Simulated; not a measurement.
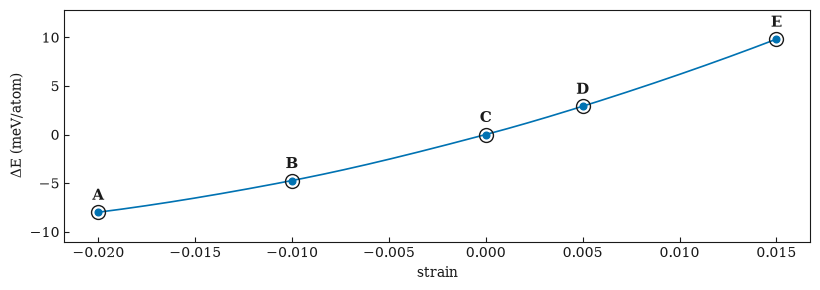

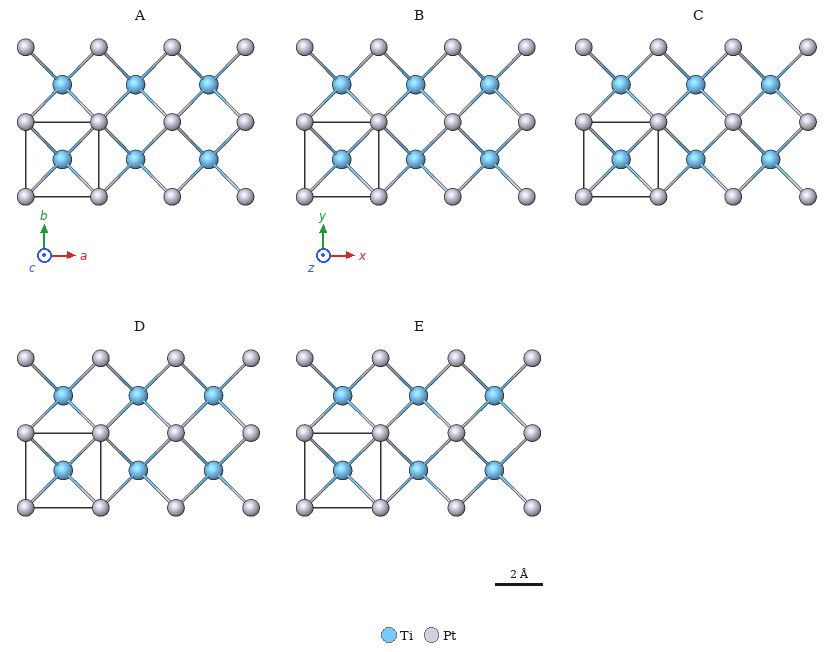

Crystalline TiPt (Pm-3m): the cell is strained along x alone, with the atoms kept at their fractional coordinates. x, y and z are the Cartesian axes of the input. The lettered frames are marked on the plot. A ball-and-stick model of the cell of the calculation, repeated 3 × 2 × 2 with one cell outlined, seen along the c axis.

Method: DFT r2SCAN, scalar-relativistic, plane waves, PAW. Set-up: plane-wave cutoff 500 eV; k-point mesh 16 × 16 × 16; occupations gaussian; smearing width 0.15 eV; no spin polarisation. Energies (free energies at the smearing named) are counted from the cell as listed in its source, which wasn't relaxed.

Describe the profile.

Answer. Of the computed points the lowest is at the strain −0.02, −8.0 meV/atom. The energy is still falling at the end of the range, so the minimum along this coordinate lies there or beyond. The unrelaxed reference is under a pressure of −5.4 GPa, which tilts the curve. The distortion takes the space group from Pm-3m to P4/mmm. At the strain −0.02 the cell of the drawing goes a 3.192 → 3.128 Å.

Run times: 5 of the runs behind this (r2SCAN single point; inputs of 2 atoms) took 3.2 to 9.6 s of wall time each (median 7.8 s), on one thread (processor not recorded). The program was a development build.
